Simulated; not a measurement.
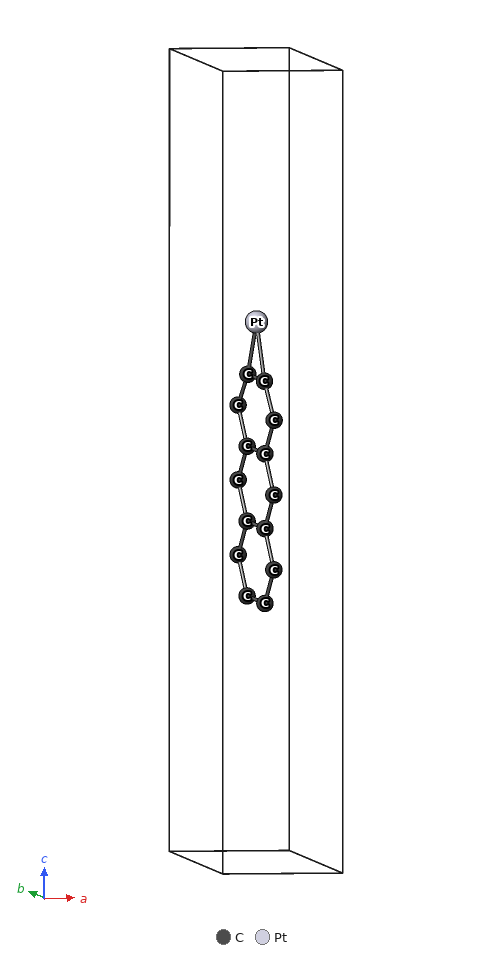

An orthographic ball-and-stick view of the structure, slightly off an axis. The simulation cell is outlined; an atom on or near a face, edge or corner is repeated at each equivalent position. Cell: a = 3.868 Å, b = 4.259 Å, c = 26.377 Å, α = 90.00°, β = 90.00°, γ = 111.53°.

- The material is PtC14.
- There are 15 atoms in the cell: 1 Pt, 14 C.
- Each Pt is bonded to two C in a bent arrangement at about 1.9 Å.
- The bonds build PtC14 chains along [010].

Starting structure: a structure based on an entry of the Crystallography Open Database, from which, or from its relaxed cell, a slab was cut and an adsorbate added. The atoms were relaxed in a fixed cell with the program, DFT PBEsol, scalar-relativistic, plane waves, PAW, but for six held in place.

Cost: the PBEsol relaxation behind this (15 atoms in its input) was stopped at its time limit after 35 min of wall time on 2 threads of Arm Neoverse V2, with a peak memory of 1.4 GiB. The host was shared, and the program was a development build.
